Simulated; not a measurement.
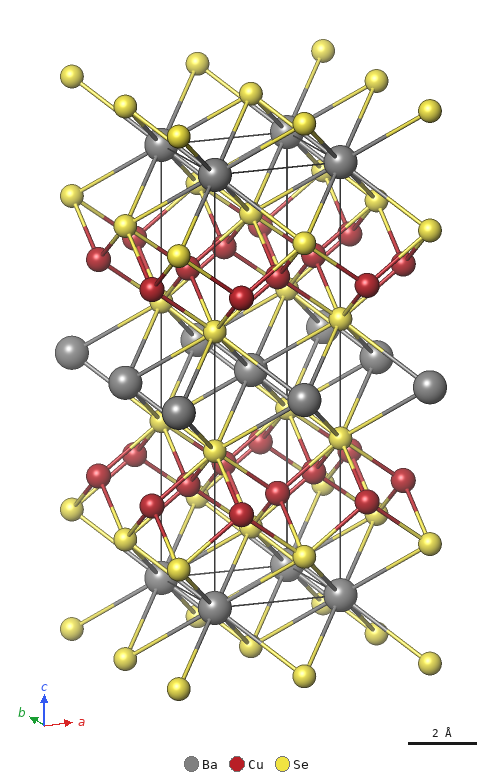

Ball-and-stick representation of a periodic structure, projected slightly off an axis. Thin lines show the conventional unit cell, with boundary atoms drawn in all their periodic places. Atoms just outside the outline that bond to atoms inside are added.

BaCu2Se2, ThCr₂Si₂ type, space group I4/mmm (No. 139), a = 4.037 Å, b = 4.037 Å, c = 13.191 Å, α = 90.00°, β = 90.00°, γ = 90.00°. It goes back to a structure as deposited in the Crystallography Open Database. Earlier steps of the study may have refined or changed the cell and positions. The program was used for an electronic-structure calculation on it.

This one geometry was computed with an electronic-structure code (DFT, plane waves, PAW) at six levels of theory: LDA, r2SCAN, HSE06, PBE0, PBE with spin-orbit coupling and PBE. It was relaxed beforehand with r2SCAN.

### Which level gives the highest pressure at this volume, and what does that say about its equilibrium volume?

Highest: HSE06 (1.0 GPa), PBE0 (1.0 GPa), PBE with spin-orbit coupling (1.2 GPa) and PBE (1.2 GPa), which points to the largest equilibrium volume. Lowest, with the smallest volume: LDA (-5.1 GPa). Levels within 0.5 GPa of each other can't be told apart.

### How does the band gap change with the level of theory?

LDA: a gap of 0.38 eV, direct; PBE with spin-orbit coupling: a gap of 0.38 eV, direct; PBE: a gap of 0.45 eV, direct; r2SCAN: a gap of 0.70 eV, direct; HSE06: a gap of 1.23 eV, direct; PBE0: a gap of 1.87 eV, direct.

### Collect the results in a table.

| level | cutoff (eV) | k-mesh of the run's cell | gap (eV) | pressure (GPa) |
| --- | --- | --- | --- | --- |
| LDA | 420 | 10×10×10 | 0.38 | -5.1 |
| r2SCAN | 500 | 10×10×10 | 0.70 | 0.0 |
| HSE06 | 420 | 6×6×6 | 1.23 | 1.0 |
| PBE0 | 420 | 6×6×6 | 1.87 | 1.0 |
| PBE with spin-orbit coupling | 420 | 10×10×10 | 0.38 | 1.2 |
| PBE | 420 | 10×10×10 | 0.45 | 1.2 |

Gaps are taken on the k-mesh or band path of each run.

Timing: 6 timed runs behind this (inputs of 5 atoms) took 15 s to 3.2 min of wall time each (median 34 s), on 2 threads of AMD EPYC 7R13 (Zen 3), plus one NVIDIA H100 GPU for 3 of the runs. Among them: LDA single point, 15 s on 2 threads; PBE band structure, 22 s on 2 threads; r2SCAN single point, 36 s on 2 threads; HSE06 single point, 2.8 min on one NVIDIA H100 GPU, with 2 threads; PBE0 single point, 3.2 min on one NVIDIA H100 GPU, with 2 threads. Each time covers all that its run computed. The hosts were shared with other jobs. The program was a development build.
